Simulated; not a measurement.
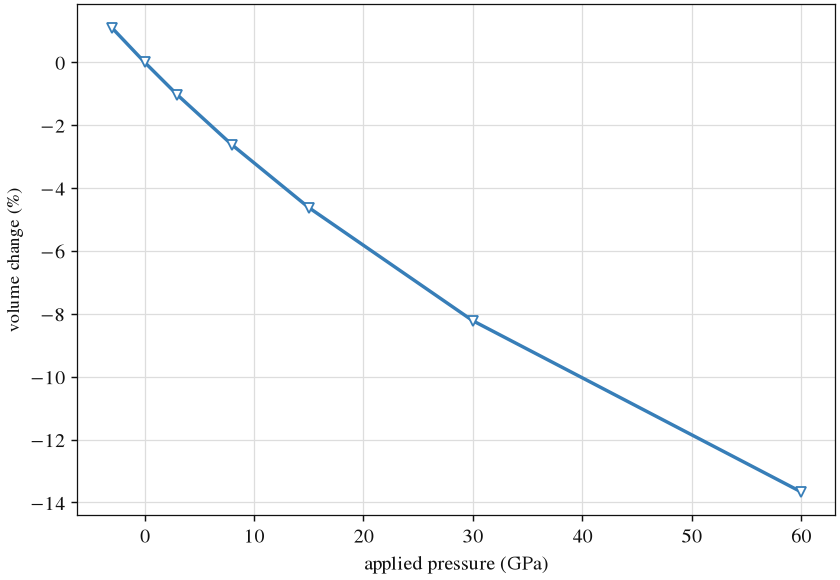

The plot gives the computed volume change against applied pressure for Rh, space group P6_3/mmc (No. 194).

The given structure:
```
Rh
1.0
     2.68880    0.00000    0.00000
    -1.34440    2.32860    0.00000
     0.00000    0.00000    8.77740
Rh
4
Cartesian
  0.0000 0.0000 0.0000
  0.0000 1.5524 2.1944
  0.0000 0.0000 4.3887
  1.3444 0.7762 6.5831
```

Computed with an electronic-structure code: volume, enthalpy and cell of a crystal along a series of hydrostatic pressures at zero temperature, keeping its symmetry; changes are against the given cell; the k mesh follows the cell and the gap; plane waves with PAW datasets, Γ-centred k mesh; energies extrapolated to zero smearing. Level: r2SCAN, no spin polarisation.

- wave cutoff: 500 eV
- occupations: Gaussian
- k mesh at zero pressure: 18×18×6
- smearing width at zero pressure: 0.1 eV

From this curve and the settings, what does the calculation give for the change of a, change of c and enthalpy change at the same points?

The change of a falls from 0.37 % at applied pressure −3 GPa to −4.79 % at 60 GPa. The change of c falls from 0.35 % at applied pressure −3 GPa to −4.75 % at 60 GPa. The enthalpy change rises from −0.26 eV/atom at applied pressure −3 GPa to 4.74 eV/atom at 60 GPa.

| applied pressure (GPa) | change of a (%) | change of c (%) | enthalpy change (eV/atom) |
| --- | --- | --- | --- |
| −3 | 0.37 | 0.35 | −0.26 |
| 0 | 0.00 | 0.00 | 0.00 |
| 3 | −0.35 | −0.35 | 0.26 |
| 8 | −0.88 | −0.88 | 0.68 |
| 15 | −1.57 | −1.56 | 1.25 |
| 30 | −2.82 | −2.80 | 2.46 |
| 60 | −4.79 | −4.75 | 4.74 |

Timing: 7 timed runs behind this (inputs of 4 atoms) took 73 s to 5.6 min of wall time each (median 3.9 min), on one thread of AMD EPYC (Zen 3) or Intel Xeon 6975P-C (Granite Rapids). For example: r2SCAN cell relaxation, 73 s. Launch command: `dft run input.yaml --threads 1 --pin off --max-ram 2560MiB --backend cpu --events-out ev --progress --plain --runs-dir out`. The hosts were shared, and the program was a development build.
